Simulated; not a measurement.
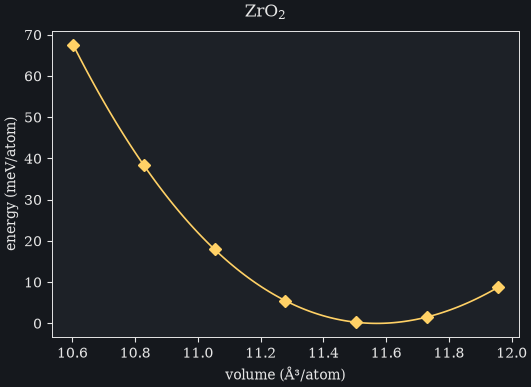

The plot gives the computed energy against volume for ZrO₂, space group Pca2_1 (No. 29).

The given structure:
```xyz
12
Lattice="5.2600 0.0000 0.0000 0.0000 5.0680 0.0000 0.0000 0.0000 5.0770" Properties=species:S:1:pos:R:3 pbc="T T T"
Zr    2.7878    3.7148    1.2692
Zr    2.4722    1.3532    3.8077
Zr    0.1578    1.3532    1.2692
Zr    5.1022    3.7148    3.8077
O     3.8345    2.3465    2.5385
O     1.4255    2.7215    0.0000
O     1.2045    2.7215    2.5385
O     4.0555    2.3465    0.0000
O     4.5289    4.7234    2.0003
O     0.7311    0.3446    4.5388
O     1.8989    0.3446    2.0003
O     3.3611    4.7234    4.5388
```

Method: plane-wave DFT, no spin polarisation; energies at scaled volumes of the given cell, shape and fractions fixed, counted from the fit's minimum, third-order Birch-Murnaghan fit. Level: PBE.

```csv
setting,value
k mesh,5×5×5
occupations,Fermi–Dirac
smearing width,0.05 eV
potentials,built-in PAW
wave cutoff,420 eV
density cutoff,1680 eV
```

What equilibrium volume and bulk modulus follow from the curve?

Answer. A third-order Birch–Murnaghan fit gives V0 = 11.57 Å³/atom, B0 = 230 GPa and B′ = 4.2.

Caveats: the atomic fractions, and in a volume scan the shape, are frozen while scaling, which makes layered, chain and framework solids too stiff.

The computed values:

```tsv
volume (Å³/atom)	energy (meV/atom)
10.60	67.56
10.83	38.34
11.05	17.92
11.28	5.49
11.50	0.27
11.73	1.56
11.96	8.70
```

Time and hardware: the PBE equation of state behind this (12 atoms in its input) took 41 s of wall time on 4 threads of Arm Neoverse V1. The host was shared with other jobs. The program was a development build.
